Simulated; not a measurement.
## Electronic structure of Ga8HN8 (cell with a defect) in real space

```yaml
crystal:
  lattice:
    - [0.00000, 4.54848, -4.54848]
    - [4.54848, 4.54848, 0.00000]
    - [4.54848, 0.00000, -4.54848]
  atoms:
    - { symbol: Ga, position: [0.00008, 0.99917, 0.50075] }
    - { symbol: Ga, position: [0.99976, 0.49898, 0.50143] }
    - { symbol: Ga, position: [0.49994, 0.99917, 0.50075] }
    - { symbol: Ga, position: [0.49992, 0.49938, 0.50072] }
    - { symbol: Ga, position: [0.99974, 0.99990, 0.00055] }
    - { symbol: Ga, position: [0.99976, 0.49898, 0.00057] }
    - { symbol: Ga, position: [0.49996, 0.99919, 0.00083] }
    - { symbol: Ga, position: [0.50063, 0.49898, 0.00057] }
    - { symbol: N, position: [0.12790, 0.12131, 0.12869] }
    - { symbol: N, position: [0.12496, 0.62424, 0.12577] }
    - { symbol: N, position: [0.62204, 0.12131, 0.12869] }
    - { symbol: N, position: [0.62207, 0.62713, 0.12866] }
    - { symbol: N, position: [0.12789, 0.12131, 0.62285] }
    - { symbol: N, position: [0.12786, 0.62711, 0.62288] }
    - { symbol: N, position: [0.62497, 0.12427, 0.62573] }
    - { symbol: N, position: [0.62208, 0.62712, 0.62288] }
    - { symbol: H, position: [0.87498, 0.37406, 0.87590] }
```

Spin-polarised.

Level of theory: DFT PBE, scalar-relativistic, plane waves, PAW.

The density is the valence pseudo-density of a PAW calculation; it isn't the true density close to the nuclei.

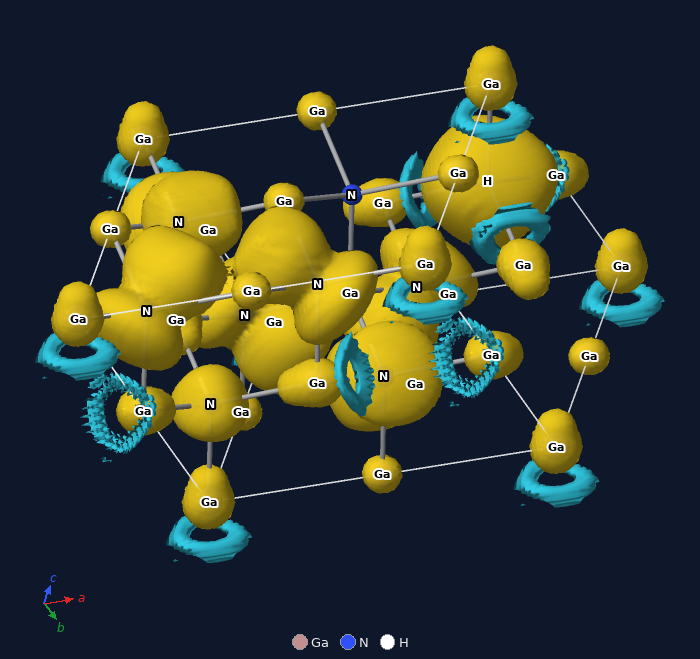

Figure 1. Isosurfaces of the magnetisation density (up minus down) at +0.003 (yellow) and −0.003 e/Å³ (cyan), seen at an oblique angle. Sticks mark near contacts.

> Describe the spin distribution.

The largest spin moments sit on H: +0.4 μB in one cell of 17 atoms, with smaller moments on other sites: N (up to +0.06 μB): with much of the spin spread outside that site. The cell of the calculation (17 atoms) carries 0.9 μB of net spin moment.

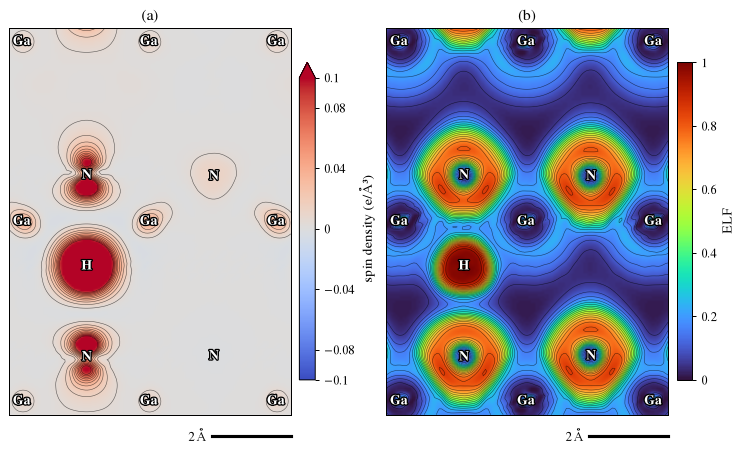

Figure 2. (a) spin density (up minus down); (b) ELF on the (101̄) plane of the calculation cell.

> What does the map show?

Atoms in the plane: Ga, N and H. Ga–N (1.95 Å): the ELF peaks at about 0.85 in the valence shell of N, 0.7 Å from its nucleus, and is about 0.45 at the midpoint. Ga–H (1.97 Å): the ELF climbs to about 1 towards the hydrogen.

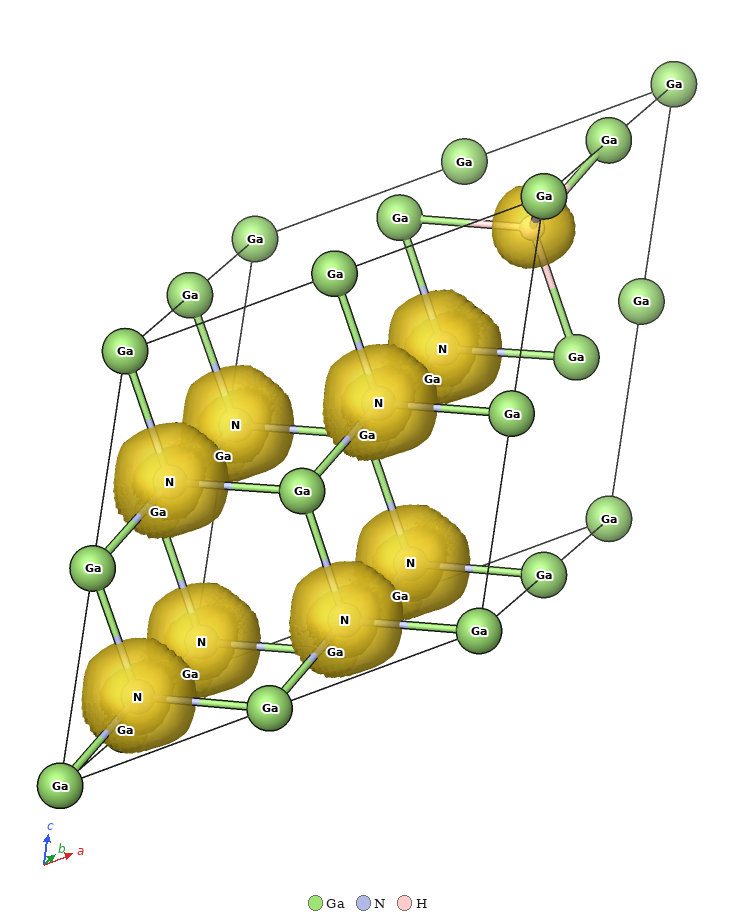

Figure 3. Isosurface of the electron localisation function at 0.75 (yellow), seen slightly off an axis. Only the valence region is drawn (cores and ρ < 0.01 e/Å³ removed). Sticks mark near contacts.

> What do the ELF domains correspond to?

The ELF exceeds this value in one region around a hydrogen nucleus and eight regions wrapped around N (the valence shell of each), counted in one cell of 17 atoms. Any copies at cell faces, edges or corners count once. Profiles from the grid: Ga–H (1.97 Å): the ELF climbs to about 1 towards the hydrogen.

> Does the calculation make it a metal, or give it a gap?

It is metallic or semimetallic at this level of theory: no gap opens.

Cost: the PBE relaxation behind this (17 atoms in its input) took 55 s (wall time) on 4 threads of virtual AMD Turin (Zen 5), with a peak memory of 0.92 GiB. The command was `dft run input.yaml --threads 4 --pin off --max-ram 10240MiB --backend cpu --events-out ev --progress --plain --runs-dir out`. The host was shared, and the program was a development build.
